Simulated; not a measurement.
# Single-point calculation of LuF$_{3}$ (part 2 of 2)

LuF$_{3}$ (32 atoms in the cell); DFT, PBE, plane waves, PAW, no spin polarisation; cutoff 420 eV, 2×3×3 k-mesh, Gaussian smearing of 0.02 eV. The structure derives from a Materials Project entry. Some settings of this run were made unusual or wrong on purpose.

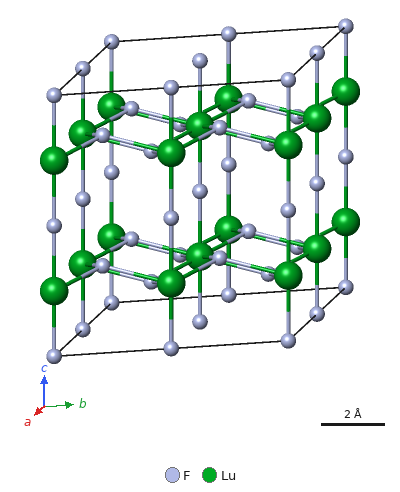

Figure 1. The input geometry (ball-and-stick view of the cell of the calculation, seen slightly off an axis).

**What the program printed, continued**
```
  k-point 0: bands = ["-47.4941", "-47.4930", "-47.4891", "-47.4891", "-47.4891", "-47.4880", "-47.4880", "-47.4880", "-18.9001", "-18.9001", "-18.9001", "-18.8926", "-18.8769", "-18.8769", "-18.8769", "-18.8051", "-18.8051", "-18.8051", "-18.3159", "-18.2543", "-18.2543", "-18.2543", "-18.2264", "-18.2264", "-18.2264", "-18.2223", "-18.2223", "-18.2223", "-18.1815", "-18.1815", "-18.1776", "-18.1776", "-16.0331", "-15.9866", "-15.3773", "-15.3773", "-15.3773", "-15.3502", "-15.3502", "-15.3502",
      "-15.2055", "-15.2020", "-15.2020", "-15.2020", "-14.8904", "-14.8708", "-14.7466", "-14.7466", "-14.7466", "-14.7459", "-14.7459", "-14.7459", "-14.2061", "-14.2020", "-14.2020", "-14.2020", "1.2041", "1.2041", "1.2041", "1.2980", "1.2980", "1.3069", "1.3069", "1.5237", "1.5463", "1.5463", "1.5463", "1.6848", "1.6849", "1.6849", "2.0813", "2.0813", "2.0813", "2.1583", "2.1583", "2.1583", "2.6396", "2.6396", "2.6396", "2.6657",
      "2.6657", "2.6657", "2.7433", "2.8530", "2.8530", "2.8530", "2.9114", "2.9114", "2.9114", "2.9166", "2.9166", "2.9166", "2.9369", "2.9902", "2.9902", "2.9902", "3.1934", "3.4021", "3.4021", "3.4022", "3.4418", "3.4418", "3.4477", "3.4477", "3.4477", "3.4648", "3.4987", "3.4987", "3.4987", "3.5264", "3.5264", "3.5303", "3.5303", "3.5303", "3.5501", "3.5501", "3.5822", "3.6570", "3.6570", "3.7549",
      "3.7549", "3.7549", "3.9344", "3.9344", "3.9344", "3.9358", "3.9358", "3.9358", "3.9491", "3.9491", "3.9495", "3.9495", "3.9495", "3.9521", "3.9521", "3.9535", "3.9535", "3.9535", "3.9752", "3.9752", "3.9752", "4.0037", "4.0220", "4.0220", "4.0220", "4.0397", "4.0397", "4.0397", "4.0726", "4.0829", "4.0829", "4.0829", "4.0954", "4.0954", "4.0954", "4.1355", "4.1355", "4.1435", "4.1477", "4.1477",
      "4.1477", "4.2460", "4.2460", "4.2460", "4.2963", "4.2963", "4.2963", "4.3927", "4.3927", "4.4889", "4.4889", "4.4889", "4.5639", "4.5639", "4.5639", "4.6424", "4.6424", "4.6424", "4.6612", "4.6612", "4.7534", "4.8608", "4.8608", "4.8608", "11.7087", "12.6253", "12.6253", "12.6253", "12.9635", "12.9635", "12.9974", "12.9974", "12.9974", "13.4010", "13.4010", "13.4010", "13.7037", "13.7037", "13.7037", "13.7064",
      "13.7064", "13.7064", "13.8181", "13.8181", "13.9228", "14.0705", "14.0705", "14.0705", "14.6461", "15.2509", "15.2509", "15.2509", "15.4337"]
  k-point 1: bands = ["-47.4938", "-47.4933", "-47.4888", "-47.4888", "-47.4888", "-47.4883", "-47.4883", "-47.4883", "-18.8812", "-18.8812", "-18.8812", "-18.8766", "-18.8766", "-18.8766", "-18.7710", "-18.7034", "-18.7034", "-18.7034", "-18.4876", "-18.4261", "-18.4261", "-18.4261", "-18.2253", "-18.2253", "-18.2253", "-18.2233", "-18.2233", "-18.2233", "-18.1805", "-18.1805", "-18.1786", "-18.1786", "-16.0132", "-15.9930", "-15.3571", "-15.3571", "-15.3571", "-15.3511", "-15.3511", "-15.3511",
      "-14.9729", "-14.9440", "-14.9440", "-14.9440", "-14.8921", "-14.8442", "-14.7470", "-14.7470", "-14.7470", "-14.7449", "-14.7449", "-14.7449", "-14.4393", "-14.4393", "-14.4393", "-14.4373", "1.3006", "1.3006", "1.3049", "1.3049", "1.3164", "1.3164", "1.3164", "1.4757", "1.4757", "1.4757", "1.8572", "1.9664", "1.9664", "1.9664", "2.0971", "2.0971", "2.0971", "2.1351", "2.1351", "2.1351", "2.4797", "2.5371", "2.5371", "2.5371",
      "2.6574", "2.6574", "2.6574", "2.7076", "2.7077", "2.7077", "2.9263", "2.9263", "2.9263", "2.9606", "2.9606", "2.9606", "2.9876", "2.9964", "2.9964", "2.9964", "3.1074", "3.1949", "3.1950", "3.1950", "3.4711", "3.4711", "3.5046", "3.5046", "3.5046", "3.5131", "3.5191", "3.5192", "3.5192", "3.5210", "3.5210", "3.5510", "3.5510", "3.5650", "3.5875", "3.5875", "3.6423", "3.6423", "3.6423", "3.8217",
      "3.8217", "3.8217", "3.8369", "3.8369", "3.8369", "3.9160", "3.9160", "3.9160", "3.9353", "3.9353", "3.9353", "3.9356", "3.9356", "3.9356", "3.9491", "3.9491", "4.0038", "4.0038", "4.0038", "4.0230", "4.0230", "4.0230", "4.0285", "4.0285", "4.0285", "4.0309", "4.0348", "4.0348", "4.0348", "4.0352", "4.0352", "4.0614", "4.1146", "4.1146", "4.1778", "4.1778", "4.1778", "4.2189", "4.2534", "4.2534",
      "4.2534", "4.2616", "4.2616", "4.2616", "4.2879", "4.2879", "4.2879", "4.3931", "4.3931", "4.3931", "4.4213", "4.4213", "4.4213", "4.4463", "4.4463", "4.5092", "4.5832", "4.5832", "4.6855", "4.6855", "4.6855", "4.7801", "4.7801", "4.7801", "12.0935", "12.8271", "12.8271", "12.8271", "13.0171", "13.1740", "13.1740", "13.1803", "13.1803", "13.1803", "13.2156", "13.2156", "13.2156", "13.5361", "13.5361", "13.5361",
      "13.6011", "13.6011", "13.7974", "13.7974", "13.7974", "13.9784", "13.9784", "13.9784", "15.5050", "15.5050", "15.5050", "15.5168", "15.6013"]
  k-point 2: bands = ["-47.4928", "-47.4918", "-47.4903", "-47.4893", "-47.4891", "-47.4891", "-47.4880", "-47.4880", "-18.8799", "-18.8618", "-18.8495", "-18.8495", "-18.7854", "-18.7854", "-18.7676", "-18.7676", "-18.7415", "-18.7230", "-18.4070", "-18.3997", "-18.3578", "-18.3578", "-18.3493", "-18.3493", "-18.3005", "-18.2704", "-18.2536", "-18.2536", "-18.2152", "-18.2112", "-18.1928", "-18.1889", "-15.7230", "-15.6691", "-15.3748", "-15.3175", "-15.2621", "-15.2621", "-15.1925", "-15.1849",
      "-15.1849", "-15.1842", "-15.1551", "-15.1551", "-14.9688", "-14.9537", "-14.9425", "-14.9311", "-14.8686", "-14.8686", "-14.8658", "-14.8658", "-14.2058", "-14.2036", "-14.2022", "-14.2022", "1.2006", "1.2006", "1.3973", "1.3973", "1.4330", "1.4701", "1.4740", "1.5177", "1.5597", "1.5915", "1.7282", "1.7378", "1.7493", "1.7493", "1.8534", "1.8780", "1.9694", "1.9694", "2.2322", "2.2322", "2.2901", "2.2901", "2.5014", "2.5762",
      "2.5762", "2.5825", "2.6759", "2.7744", "2.8284", "2.8302", "2.8442", "2.8442", "2.9037", "2.9910", "3.0236", "3.0236", "3.0264", "3.0264", "3.0845", "3.0984", "3.2152", "3.2357", "3.2357", "3.3396", "3.3396", "3.3517", "3.3517", "3.3630", "3.4113", "3.4185", "3.4311", "3.4318", "3.5014", "3.5431", "3.6381", "3.6381", "3.6700", "3.6751", "3.6751", "3.7603", "3.7616", "3.8035", "3.8366", "3.8366",
      "3.8522", "3.8522", "3.8746", "3.8881", "3.8975", "3.9165", "3.9165", "3.9193", "3.9473", "3.9473", "3.9522", "3.9530", "3.9580", "3.9634", "3.9638", "3.9701", "3.9701", "3.9746", "3.9769", "3.9769", "4.0023", "4.0099", "4.0189", "4.0189", "4.0277", "4.0277", "4.0377", "4.0384", "4.0467", "4.0625", "4.0865", "4.0865", "4.1034", "4.1073", "4.1269", "4.1269", "4.1476", "4.1753", "4.1753", "4.2208",
      "4.2255", "4.2349", "4.2573", "4.2573", "4.2651", "4.2967", "4.2967", "4.3343", "4.3515", "4.4519", "4.4771", "4.4771", "4.4957", "4.5215", "4.5262", "4.5519", "4.5519", "4.6093", "4.6702", "4.6832", "4.6832", "4.7100", "4.8259", "4.8259", "12.3572", "12.7248", "12.7248", "12.7427", "12.9049", "12.9049", "12.9234", "12.9772", "12.9955", "13.4685", "13.4685", "13.5176", "13.6179", "13.6179", "13.6853", "13.7053",
      "13.7465", "13.8000", "13.9062", "13.9062", "14.2665", "14.2665", "14.5186", "14.5319", "14.5791", "14.5791", "14.7213", "14.9767", "15.1437"]
  k-point 9: bands = ["-47.4918", "-47.4912", "-47.4905", "-47.4900", "-47.4896", "-47.4891", "-47.4883", "-47.4878", "-18.7500", "-18.7468", "-18.7344", "-18.7321", "-18.7271", "-18.7241", "-18.7127", "-18.7036", "-18.6683", "-18.6529", "-18.5191", "-18.5092", "-18.4902", "-18.4850", "-18.4594", "-18.4516", "-18.4451", "-18.4236", "-18.3058", "-18.3039", "-18.2315", "-18.2306", "-18.2099", "-18.2085", "-15.5231", "-15.4985", "-15.3159", "-15.3040", "-15.1810", "-15.1565", "-15.0740", "-15.0686",
      "-15.0502", "-15.0211", "-15.0173", "-15.0171", "-15.0162", "-15.0124", "-14.9456", "-14.9186", "-14.9171", "-14.9010", "-14.8954", "-14.8929", "-14.4401", "-14.4395", "-14.4385", "-14.4385", "1.1639", "1.2333", "1.4419", "1.5250", "1.5343", "1.5573", "1.6140", "1.6350", "1.6989", "1.7317", "1.8638", "1.8779", "1.9254", "1.9343", "1.9659", "2.0069", "2.0132", "2.0696", "2.0902", "2.2259", "2.2342", "2.3328", "2.4195", "2.4397",
      "2.4690", "2.5033", "2.5242", "2.5769", "2.5808", "2.5813", "2.6033", "2.7244", "2.7330", "2.8620", "2.8649", "2.9299", "2.9595", "3.0678", "3.1186", "3.1973", "3.2533", "3.2692", "3.3272", "3.3727", "3.3769", "3.3847", "3.4126", "3.4612", "3.4782", "3.4816", "3.4873", "3.5194", "3.5545", "3.5677", "3.5902", "3.6063", "3.6518", "3.6601", "3.6667", "3.6779", "3.6974", "3.7226", "3.7486", "3.7563",
      "3.8155", "3.8568", "3.8746", "3.8794", "3.9220", "3.9507", "3.9602", "3.9608", "3.9617", "3.9623", "3.9738", "3.9768", "3.9809", "3.9826", "3.9832", "3.9836", "3.9982", "4.0019", "4.0103", "4.0121", "4.0192", "4.0221", "4.0246", "4.0505", "4.0535", "4.0554", "4.0612", "4.0624", "4.0633", "4.1020", "4.1085", "4.1135", "4.1201", "4.1210", "4.1281", "4.1537", "4.1793", "4.1946", "4.1946", "4.2011",
      "4.2234", "4.2453", "4.2679", "4.2705", "4.2889", "4.2947", "4.3262", "4.3410", "4.3664", "4.3802", "4.3893", "4.3966", "4.4181", "4.4319", "4.4531", "4.4784", "4.5057", "4.5096", "4.5415", "4.5623", "4.5705", "4.6169", "4.7455", "4.8284", "12.9472", "12.9924", "13.0048", "13.0161", "13.0749", "13.0844", "13.1351", "13.1684", "13.1766", "13.2929", "13.3540", "13.3738", "13.4018", "13.4599", "13.4787", "13.5241",
      "13.5816", "13.7177", "13.9486", "14.0019", "14.1812", "14.2678", "14.3962", "14.4297", "14.5118", "14.6269", "14.6811", "14.8763", "15.0107"]
```

**Outcome**

- outcome: converged
- space group (tolerance 0.01 Å): P-3m1 (164)
- electrons treated: 368
- free energy: −137320.8483 eV
- Fermi energy: 8.316 eV
- gap on the k-point mesh: 6.79 eV
- pressure: 0.04 GPa
- largest force (length of the vector): 0.001 eV/Å
- wall time: 13 s (CPU time 98 s)
- peak memory: 3.7 GiB

**Remarks**

The input was spoiled on purpose: a mesh that breaks the symmetry (`kpoints.mp_grid.grid`). It hardly changed the energy here: the run converged to that of the sound run within 1 meV per atom. The program warns: the k-point mesh lowers the symmetry that the run can use.

Hardware used for the timed run behind this: 8 threads of Arm Neoverse V1. The host was shared, and the program was a development build.
